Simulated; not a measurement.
## Nudged elastic band, with input and output: Al4Ga4HN8 (charge +1) (part 1 of 3)

System: Al4Ga4HN8 (defect cell, 17 atoms in the cell, total charge +1).
Method: DFT PBE, scalar-relativistic, plane waves, PAW, no spin polarisation.

The structure derives from a Materials Project entry. It belongs to a series of runs on one base structure; here: climbing-image band for the jump of H by 3.17 A.

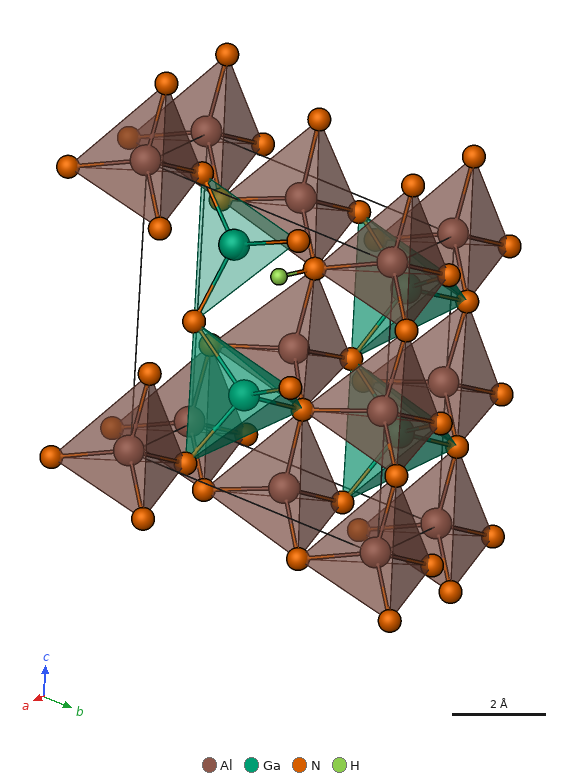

Fig. 1: The starting structure (polyhedral view of the cell of the calculation, seen slightly off an axis; polyhedra are completed across the faces of the cell).

Summary:

| quantity | value |
| --- | --- |
| outcome | converged |
| highest image above the start | 0.966 eV |
| highest image above the end | 0.966 eV |
| electrons treated | 104 |
| hardware | 4 threads of Arm Neoverse V1, 24 GiB of memory available, shared host |
| wall time | 67 s (CPU time 3.3 min) |
| peak memory | 0.85 GiB |

Notes:

The k-point mesh may be coarse for a cell of this size, so the results may not be converged. The order of the saddle point was not checked.

The input:
```yaml
crystal:
  lattice:
    - [1.5861104024, -2.7472238034, 5.1427755738]
    - [1.5861104024, -2.7472238034, -5.1427755738]
    - [3.1722208049, 5.4944476068, 0.0]
  atoms:
    - { symbol: Al, position: [1.0008906271, -0.0101831381, 0.4904001501] }
    - { symbol: Al, position: [0.4806318241, 0.5023058925, 0.4826313077] }
    - { symbol: Al, position: [1.0032698391, -0.0053338598, 0.0052702751] }
    - { symbol: Al, position: [0.5109301102, 0.5022972261, 0.0052566377] }
    - { symbol: Ga, position: [0.9123158495, 0.4171369967, 0.334731906] }
    - { symbol: Ga, position: [0.4179045834, 0.9227219596, 0.3347244681] }
    - { symbol: Ga, position: [0.9810220981, 0.3595159705, 0.84023563] }
    - { symbol: Ga, position: [0.4125625684, 0.9171671094, 0.8294213694] }
    - { symbol: "N", position: [0.7212554483, 0.6071479303, 0.3326459399] }
    - { symbol: "N", position: [0.2258069698, 0.1116989865, 0.332646848] }
    - { symbol: "N", position: [0.7022938674, 0.6188220268, 0.8207789528] }
    - { symbol: "N", position: [0.2176819953, 0.1166453571, 0.8340198186] }
    - { symbol: "N", position: [0.8166314152, 0.1798359752, 0.4961577992] }
    - { symbol: "N", position: [0.3050835142, 0.6908198229, 0.4955911664] }
    - { symbol: "N", position: [0.8112621264, 0.1765781009, 0.0052061642] }
    - { symbol: "N", position: [0.3289458179, 0.6942417328, 0.0051982606] }
    - { symbol: H, position: [0.7625762182, 0.4929760928, -0.2449909883] }
total_charge: 1
basis:
  ecutwfc: 420
  xc_grid: 2
kpoints:
  mp_grid: { grid: [2, 2, 2], shift: [0.5, 0.5, 0.5] }
hamiltonian:
  xc: pbe
scf:
  occupations: { method: gaussian, width: 0.02 }
output:
  forces: true
neb:
  images: 3
  f_tol: 0.05
  max_iterations: 70
  order_check: false
  final_atoms:
    - { symbol: Al, position: [0.9803254151, 0.0019994836, 0.4826313077] }
    - { symbol: Al, position: [0.5005832882, 0.489509523, 0.4904001501] }
    - { symbol: Al, position: [1.0106041349, 0.002000436, 0.0052702751] }
    - { symbol: Al, position: [0.5029594116, 0.4943265275, 0.0052566377] }
    - { symbol: Ga, position: [0.9175949094, 0.4224160565, 0.334731906] }
    - { symbol: Ga, position: [0.4120025084, 0.9168198846, 0.3347244681] }
    - { symbol: Ga, position: [0.91225426, 0.4168588011, 0.8294213694] }
    - { symbol: Ga, position: [0.4807196595, 0.8592135318, 0.84023563] }
    - { symbol: "N", position: [0.7254980096, 0.6113904916, 0.3326459399] }
    - { symbol: "N", position: [0.2209478615, 0.1068398782, 0.332646848] }
    - { symbol: "N", position: [0.7173744616, 0.6163378233, 0.8340198186] }
    - { symbol: "N", position: [0.201956926, 0.1184850853, 0.8207789528] }
    - { symbol: "N", position: [0.8047713435, 0.1905076522, 0.4955911664] }
    - { symbol: "N", position: [0.3163218241, 0.6795263841, 0.4961577992] }
    - { symbol: "N", position: [0.8286280633, 0.1939440377, 0.0052061642] }
    - { symbol: "N", position: [0.3109565278, 0.6762524427, 0.0051982606] }
    - { symbol: H, position: [1.262032919, 0.9924327935, -0.2449909883] }
```

Launch command:
```bash
dft run input.yaml --threads 4 --pin off --max-ram 8192MiB --backend cpu --events-out ev --progress --plain --runs-dir out
```

What the program printed:
```
Warning: neb: disabling space-group detection — the band's intermediate images generally break the endpoint symmetry, so no spatial operation reduces the k-mesh or symmetrises the density, except that a semilocal band can use its path's symmetry ahead of convergence; time reversal is kept, so that k and −k are solved as one point where they differ and the mesh holds both, and exact exchange and, on two spinor components, a DFT+U term hold to it where the run has them: on two components no moment then forms, and a state that bears one, which a typed moment (crystal.atoms[].spin; refused beside efield: under a hybrid functional) reaches, can lie lower, under hf by electronvolts; crystal.symmetry.detect: false (a key that needs symmetry detection or time reversal refuses this as the deck is read) with time_reversal: false beside it drops time reversal too
Engine: dft, aarch64-unknown-linux-gnu
Pseudopotentials: kind: paw
Pseudopotential: Al, paw, valence charge 3, recommended cutoff 420 eV (normal), Al.paw
Pseudopotential: Ga, paw, valence charge 13, recommended cutoff 420 eV (normal), Ga.paw
Pseudopotential: N, paw, valence charge 5, recommended cutoff 420 eV (normal), N.paw
Pseudopotential: H, paw, valence charge 1, recommended cutoff 420 eV (normal), H.paw
Functional definition: PBE
  parameter kappa = 0.804
  parameter beta = 0.06672455060314922
  exchange = pbe_x(kappa = kappa, mu = beta*pi^2/3)
  correlation = pbe_c(beta = beta)
parallel-image band execution: 3 concurrent image workers
NEB image 0
Crystal: 17 atoms, lattice volume = 179.273 Å³
Basis set: ecut = 420 eV, 3525 PW (Γ), exchange–correlation on 90×90×90 points (8 copies of the dense FFT grid, shifted against one another)
Bands: 69, of which v1, the nominal top of the filled ones, is band 52 counted from 1 (51 counted from 0)
Symmetry: 1 space group operations
k-points: 4 of 8 (time reversal used)
Non-local potential: Al, projectors of the file, l = 0: 2, l = 1: 2, l = 2: 1
Non-local potential: Ga, projectors of the file, l = 0: 2, l = 1: 2, l = 2: 3, l = 3: 1
Non-local potential: N, projectors of the file, l = 0: 2, l = 1: 2, l = 2: 1
Non-local potential: H, projectors of the file, l = 0: 2, l = 1: 1
PAW form: soft (Blöchl's): semilocal exchange-correlation on the pseudo side does not see the compensation charge
PAW one-centre angular grid: Al, 110 points (default); XC on 64 Gauss nodes
PAW one-centre angular grid: Ga, 590 points (default); XC on 64 Gauss nodes
PAW one-centre angular grid: N, 110 points (default); XC on 64 Gauss nodes
PAW one-centre angular grid: H, 110 points (default); XC on 64 Gauss nodes
Initial density: superposition of atomic densities (neutral atoms scaled as one to the charged cell's electrons: chi_scale 0, normalization atom), corrected by the library's trained network
Initial wavefunctions: pseudopotential atomic-orbital guess
Functional: x = pbe(κ = 0.804, μ = 0.2195149727645171), c = pbe(β = 0.06672455060314922)
SCF iter   1: F=—  HF=-20393.678807 eV  |F-HF|=—  |Δ(HF+E_count)|=         —  Δρ=3.15e-2  dr2=1.34e0  ethr=1.77e-3  ⟨swp⟩=6.0  Hψ=1117  notcnv=0  defer=14
preconditioner: auto → Resta (q_TF=auto, 2.492 Å⁻¹)  ε∞=4.0  [insulator: Δε(μ)=4.436 eV  Ē_g=16.342 eV  σ=0.020 eV  W_gap=1.00  n_scr=46 (ndim 8)  ℏωp=28.3 eV  f_vac=0.000  D(μ)=0.00/eV (n_scr^D=0)  ε∞_Penn≈4.0]
SCF iter   2: F=—  HF=-20393.185130 eV  |F-HF|=—  |Δ(HF+E_count)|=   4.94e-1  Δρ=9.29e-3  dr2=2.02e-1  ethr=1.29e-3  ⟨swp⟩=2.2  Hψ=533  notcnv=0  defer=41
SCF iter   3: F=—  HF=-20393.084220 eV  |F-HF|=—  |Δ(HF+E_count)|=   1.01e-1  Δρ=4.43e-3  dr2=5.24e-2  ethr=1.95e-4  ⟨swp⟩=2.2  Hψ=464  notcnv=0  defer=41
SCF iter   4: F=—  HF=-20393.070257 eV  |F-HF|=—  |Δ(HF+E_count)|=   1.40e-2  Δρ=1.67e-3  dr2=5.13e-3  ethr=5.04e-5  ⟨swp⟩=3.0  Hψ=478  notcnv=0  defer=41
SCF iter   5: F=—  HF=-20393.072188 eV  |F-HF|=—  |Δ(HF+E_count)|=   1.93e-3  Δρ=1.09e-3  dr2=1.78e-3  ethr=4.93e-6  ⟨swp⟩=2.0  Hψ=466  notcnv=0  defer=41
SCF iter   6: F=—  HF=-20393.071764 eV  |F-HF|=—  |Δ(HF+E_count)|=   4.24e-4  Δρ=1.75e-4  dr2=6.57e-5  ethr=1.71e-6  ⟨swp⟩=2.0  Hψ=434  notcnv=0  defer=41
SCF iter   7: F=—  HF=-20393.071726 eV  |F-HF|=—  |Δ(HF+E_count)|=   3.81e-5  Δρ=1.10e-4  dr2=2.16e-5  ethr=6.32e-8  ⟨swp⟩=2.2  Hψ=504  notcnv=0  defer=41
SCF iter   8: F=—  HF=-20393.071728 eV  |F-HF|=—  |Δ(HF+E_count)|=   1.94e-6  Δρ=2.64e-5  dr2=1.30e-6  ethr=2.08e-8  ⟨swp⟩=2.0  Hψ=443  notcnv=0  defer=41
SCF iter   9: F=—  HF=-20393.071728 eV  |F-HF|=—  |Δ(HF+E_count)|=   3.05e-7  Δρ=1.07e-5  dr2=1.91e-7  ethr=1.25e-9  ⟨swp⟩=2.0  Hψ=443  notcnv=0  defer=41
SCF iter  10: F=-20393.071728 eV  HF=-20393.071728 eV  |F-HF|=1.09e-8  |Δ(HF+E_count)|=  5.97e-10  Δρ=3.88e-6  dr2=2.51e-8  ethr=9.62e-11  ⟨swp⟩=4.5  Hψ=913  notcnv=0
SCF 1 converged in 10 iterations: F = -20393.071728 eV  dr2 = 2.51e-8
  greatest PAW one-centre occupation: 0.995 electrons in one spin orbital (limit 2), on the Ga atom at site 4 (counted from 0), in its partial waves of l = 2
NSCF: frozen V_eff on 4 k-points
NEB image 4
SCF iter   1: F=—  HF=-20393.678741 eV  |F-HF|=—  |Δ(HF+E_count)|=         —  Δρ=3.15e-2  dr2=1.34e0  ethr=1.77e-3  ⟨swp⟩=6.0  Hψ=1124  notcnv=0  defer=15
SCF iter   2: F=—  HF=-20393.185146 eV  |F-HF|=—  |Δ(HF+E_count)|=   4.94e-1  Δρ=9.29e-3  dr2=2.02e-1  ethr=1.29e-3  ⟨swp⟩=2.2  Hψ=532  notcnv=0  defer=41
SCF iter   3: F=—  HF=-20393.084239 eV  |F-HF|=—  |Δ(HF+E_count)|=   1.01e-1  Δρ=4.43e-3  dr2=5.25e-2  ethr=1.95e-4  ⟨swp⟩=2.2  Hψ=464  notcnv=0  defer=41
SCF iter   4: F=—  HF=-20393.070250 eV  |F-HF|=—  |Δ(HF+E_count)|=   1.40e-2  Δρ=1.67e-3  dr2=5.13e-3  ethr=5.05e-5  ⟨swp⟩=3.0  Hψ=478  notcnv=0  defer=41
SCF iter   5: F=—  HF=-20393.072188 eV  |F-HF|=—  |Δ(HF+E_count)|=   1.94e-3  Δρ=1.09e-3  dr2=1.77e-3  ethr=4.93e-6  ⟨swp⟩=2.0  Hψ=466  notcnv=0  defer=41
SCF iter   6: F=—  HF=-20393.071765 eV  |F-HF|=—  |Δ(HF+E_count)|=   4.23e-4  Δρ=1.75e-4  dr2=6.61e-5  ethr=1.71e-6  ⟨swp⟩=2.0  Hψ=434  notcnv=0  defer=41
SCF iter   7: F=—  HF=-20393.071726 eV  |F-HF|=—  |Δ(HF+E_count)|=   3.96e-5  Δρ=1.10e-4  dr2=2.16e-5  ethr=6.35e-8  ⟨swp⟩=2.2  Hψ=504  notcnv=0  defer=41
SCF iter   8: F=—  HF=-20393.071728 eV  |F-HF|=—  |Δ(HF+E_count)|=   2.04e-6  Δρ=2.64e-5  dr2=1.30e-6  ethr=2.07e-8  ⟨swp⟩=2.0  Hψ=443  notcnv=0  defer=41
SCF iter   9: F=—  HF=-20393.071728 eV  |F-HF|=—  |Δ(HF+E_count)|=   3.05e-7  Δρ=1.07e-5  dr2=1.93e-7  ethr=1.25e-9  ⟨swp⟩=2.0  Hψ=443  notcnv=0  defer=41
SCF iter  10: F=-20393.071728 eV  HF=-20393.071728 eV  |F-HF|=1.13e-8  |Δ(HF+E_count)|=   2.25e-9  Δρ=3.88e-6  dr2=2.50e-8  ethr=9.62e-11  ⟨swp⟩=4.5  Hψ=913  notcnv=0
SCF 2 converged in 10 iterations: F = -20393.071728 eV  dr2 = 2.50e-8
NSCF: frozen V_eff on 4 k-points
NEB end point (image 0): max|allowed force component| = 3.207e-3 eV/Å (the criterion of neb.relax_end_points is 1.000e-2)
NEB end point (image 4): max|allowed force component| = 3.207e-3 eV/Å (the criterion of neb.relax_end_points is 1.000e-2)
NEB image 1
SCF iter   1: F=—  HF=-20392.750326 eV  |F-HF|=—  |Δ(HF+E_count)|=         —  Δρ=3.18e-2  dr2=1.51e0  ethr=1.77e-3  ⟨swp⟩=6.5  Hψ=1106  notcnv=0  defer=11
preconditioner: auto → Resta (q_TF=auto, 2.492 Å⁻¹)  ε∞=4.0  [insulator: Δε(μ)=3.892 eV  Ē_g=16.242 eV  σ=0.020 eV  W_gap=1.00  n_scr=46 (ndim 8)  ℏωp=28.3 eV  f_vac=0.000  D(μ)=0.00/eV (n_scr^D=0)  ε∞_Penn≈4.0]
SCF iter   2: F=—  HF=-20392.209702 eV  |F-HF|=—  |Δ(HF+E_count)|=   5.41e-1  Δρ=9.69e-3  dr2=2.46e-1  ethr=1.45e-3  ⟨swp⟩=2.0  Hψ=532  notcnv=0  defer=41
SCF iter   3: F=—  HF=-20392.091483 eV  |F-HF|=—  |Δ(HF+E_count)|=   1.18e-1  Δρ=4.54e-3  dr2=6.25e-2  ethr=2.36e-4  ⟨swp⟩=2.0  Hψ=461  notcnv=0  defer=41
SCF iter   4: F=—  HF=-20392.073464 eV  |F-HF|=—  |Δ(HF+E_count)|=   1.80e-2  Δρ=1.86e-3  dr2=5.87e-3  ethr=6.01e-5  ⟨swp⟩=3.0  Hψ=485  notcnv=0  defer=41
SCF iter   5: F=—  HF=-20392.075001 eV  |F-HF|=—  |Δ(HF+E_count)|=   1.54e-3  Δρ=1.11e-3  dr2=1.89e-3  ethr=5.65e-6  ⟨swp⟩=2.0  Hψ=490  notcnv=0  defer=41
SCF iter   6: F=—  HF=-20392.074482 eV  |F-HF|=—  |Δ(HF+E_count)|=   5.19e-4  Δρ=1.97e-4  dr2=8.13e-5  ethr=1.81e-6  ⟨swp⟩=2.0  Hψ=434  notcnv=0  defer=41
SCF iter   7: F=—  HF=-20392.074433 eV  |F-HF|=—  |Δ(HF+E_count)|=   4.95e-5  Δρ=1.10e-4  dr2=2.09e-5  ethr=7.81e-8  ⟨swp⟩=2.0  Hψ=450  notcnv=0  defer=41
SCF iter   8: F=—  HF=-20392.074438 eV  |F-HF|=—  |Δ(HF+E_count)|=   5.78e-6  Δρ=2.26e-5  dr2=9.03e-7  ethr=2.01e-8  ⟨swp⟩=2.0  Hψ=441  notcnv=0  defer=41
SCF iter   9: F=—  HF=-20392.074439 eV  |F-HF|=—  |Δ(HF+E_count)|=   3.42e-7  Δρ=1.11e-5  dr2=2.21e-7  ethr=8.68e-10  ⟨swp⟩=2.0  Hψ=443  notcnv=0  defer=41
SCF iter  10: F=-20392.074439 eV  HF=-20392.074439 eV  |F-HF|=2.50e-9  |Δ(HF+E_count)|=   2.11e-8  Δρ=4.49e-6  dr2=3.54e-8  ethr=9.62e-11  ⟨swp⟩=4.0  Hψ=911  notcnv=0
SCF 3 converged in 10 iterations: F = -20392.074439 eV  dr2 = 3.54e-8
NEB image 2
SCF iter   1: F=—  HF=-20391.399172 eV  |F-HF|=—  |Δ(HF+E_count)|=         —  Δρ=3.55e-2  dr2=2.42e0  ethr=1.77e-3  ⟨swp⟩=6.2  Hψ=1107  notcnv=0  defer=5
preconditioner: auto → Resta (q_TF=auto, 2.492 Å⁻¹)  ε∞=4.1  [insulator: Δε(μ)=2.507 eV  Ē_g=16.156 eV  σ=0.020 eV  W_gap=1.00  n_scr=46 (ndim 8)  ℏωp=28.3 eV  f_vac=0.000  D(μ)=0.00/eV (n_scr^D=0)  ε∞_Penn≈4.1]
SCF iter   2: F=—  HF=-20390.663988 eV  |F-HF|=—  |Δ(HF+E_count)|=   7.35e-1  Δρ=1.32e-2  dr2=6.05e-1  ethr=1.77e-3  ⟨swp⟩=2.2  Hψ=533  notcnv=0  defer=40
SCF iter   3: F=—  HF=-20390.442196 eV  |F-HF|=—  |Δ(HF+E_count)|=   2.22e-1  Δρ=5.52e-3  dr2=1.11e-1  ethr=5.81e-4  ⟨swp⟩=2.2  Hψ=453  notcnv=0  defer=40
SCF iter   4: F=—  HF=-20390.399615 eV  |F-HF|=—  |Δ(HF+E_count)|=   4.26e-2  Δρ=2.77e-3  dr2=1.30e-2  ethr=1.07e-4  ⟨swp⟩=3.0  Hψ=544  notcnv=0  defer=40
SCF iter   5: F=—  HF=-20390.397405 eV  |F-HF|=—  |Δ(HF+E_count)|=   2.21e-3  Δρ=3.58e-4  dr2=4.62e-4  ethr=1.25e-5  ⟨swp⟩=3.0  Hψ=472  notcnv=0  defer=40
SCF iter   6: F=—  HF=-20390.397331 eV  |F-HF|=—  |Δ(HF+E_count)|=   7.39e-5  Δρ=1.49e-4  dr2=4.82e-5  ethr=4.44e-7  ⟨swp⟩=2.0  Hψ=427  notcnv=0  defer=40
SCF iter   7: F=—  HF=-20390.397354 eV  |F-HF|=—  |Δ(HF+E_count)|=   2.28e-5  Δρ=1.14e-4  dr2=1.42e-5  ethr=4.63e-8  ⟨swp⟩=2.0  Hψ=444  notcnv=0  defer=40
SCF iter   8: F=—  HF=-20390.397336 eV  |F-HF|=—  |Δ(HF+E_count)|=   1.82e-5  Δρ=2.16e-5  dr2=8.86e-7  ethr=1.37e-8  ⟨swp⟩=2.0  Hψ=444  notcnv=0  defer=40
SCF iter   9: F=-20390.397336 eV  HF=-20390.397336 eV  |F-HF|=3.87e-8  |Δ(HF+E_count)|=   3.71e-7  Δρ=5.17e-6  dr2=5.30e-8  ethr=9.62e-11  ⟨swp⟩=3.0  Hψ=1142  notcnv=0
SCF 4 converged in 9 iterations: F = -20390.397336 eV  dr2 = 5.30e-8
  greatest PAW one-centre occupation: 0.995 electrons in one spin orbital (limit 2), on the Ga atom at site 5 (counted from 0), in its partial waves of l = 2
NEB image 3
```
